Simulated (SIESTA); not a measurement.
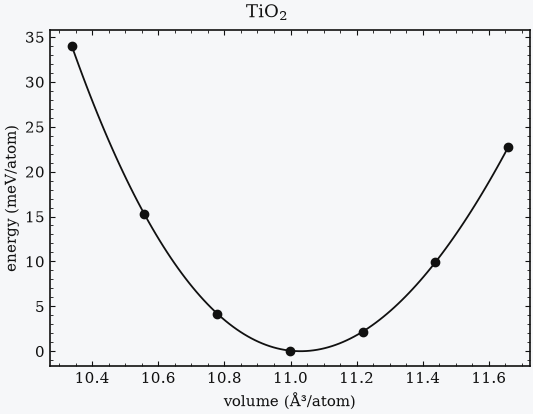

The picture above shows the energy against volume for TiO₂, space group C2/m (No. 12).

Structure:
```yaml
crystal:
  lattice:
    - [2.96826, 0.00000, 0.00000]
    - [0.00021, 4.70761, 0.00000]
    - [1.48357, 0.24235, 7.08346]
  atoms:
    - { symbol: Ti, position: [0.00337, 0.00039, 0.00070] }
    - { symbol: Ti, position: [0.34464, 0.48026, 0.31696] }
    - { symbol: Ti, position: [0.66171, 0.52047, 0.68450] }
    - { symbol: O, position: [0.44004, 0.18544, 0.12854] }
    - { symbol: O, position: [0.77793, 0.29773, 0.45188] }
    - { symbol: O, position: [0.10124, 0.30895, 0.80624] }
    - { symbol: O, position: [0.90650, 0.69184, 0.19517] }
    - { symbol: O, position: [0.22941, 0.70301, 0.54951] }
    - { symbol: O, position: [0.56803, 0.81530, 0.87283] }
```

Computed with SIESTA 5.4.2: DFT in numerical atomic orbitals with pseudopotentials, no spin polarisation; energies at scaled volumes of the given cell, shape and fractions fixed, counted from the fit's minimum, third-order Birch-Murnaghan fit. Level: PBEsol.

```
         setting                                                                     value
          k mesh                                                                     7×4×3
     occupations                                                               Fermi–Dirac
  smearing width                                                                   0.05 eV
      potentials  PseudoDojo 0.4 standard, converted to PSML, two zetas on semicore shells
program settings                                             basis DZP, mesh cutoff 800 Ry
```

This calculation gives: equilibrium volume 11.03 Å³/atom and bulk modulus 224 GPa.

Now the level changes from PBEsol to LDA. What happens?

The equilibrium volume falls from 11.03 to 10.77 Å³/atom (−2.4 %) and the bulk modulus rises from 224 to 240 GPa (+7.1 %).

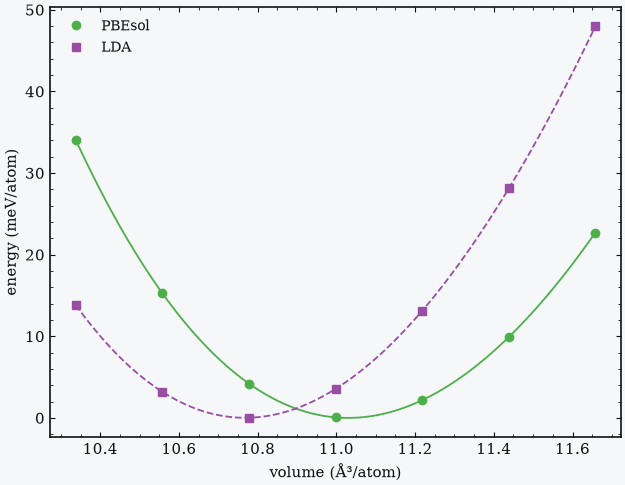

The two results together.

For both, limits of the calculation: mulliken charges of long orbitals; the atomic fractions, and in a volume scan the shape, are frozen while scaling, which makes layered, chain and framework solids too stiff.

V0 and the bulk modulus come from third-order Birch–Murnaghan fits.

Wall-clock times with 9 atoms in the input: LDA single point (7 runs), 2.2 to 2.4 min each; PBEsol single point (7 runs), 2.5 to 2.8 min each; LDA equation of state, 16 min; PBEsol equation of state, 18 min. They ran on one thread of Arm Neoverse V1. Each time covers all that its run computed. The hosts were shared with other jobs, which can slow a run.
